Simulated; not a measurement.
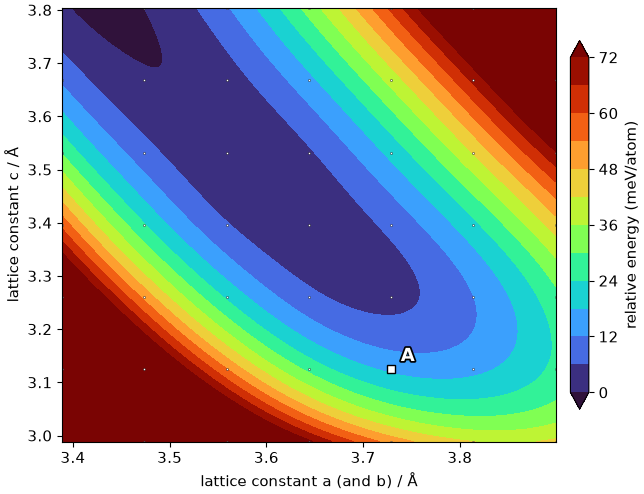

Mg (I4/mmm, No. 139; 1 atom in the cell). The energy is mapped over the lattice constants a and c of the conventional cell. The first coordinate is: lattice constant a (and b); the second: lattice constant c. Nothing is relaxed (symmetry fixes all fractional coordinates). Grid: 7 × 7 points. Points are written as (first, second). All energies are given in meV/atom relative to the lowest grid point. Computed with DFT PBEsol, scalar-relativistic, plane waves, PAW. Settings: cutoff 520 eV, k-mesh 18×18×18, gaussian smearing 0.15 eV, no spin polarisation.

The picture shows filled contours, dots at the grid points, one colour for all values above the top of the scale, the point A. Between grid points the surface is interpolated.

### Is A at rest? If not, where is it pushed?

A, at (3.729 Å, 3.124 Å), is not a stationary point. The computed force is 65 meV/atom for each Å towards larger values of lattice constant a (and b) and 168 meV/atom for each Å towards larger values of lattice constant c.

Cost: the run behind this took 9.7 min on one thread of Arm Neoverse N1. Command: `dft run input.yaml --threads 1 --pin off --max-ram 2048MiB --backend cpu --events-out ev --progress --plain --runs-dir out`. The host was shared with other jobs. The program was a development build.
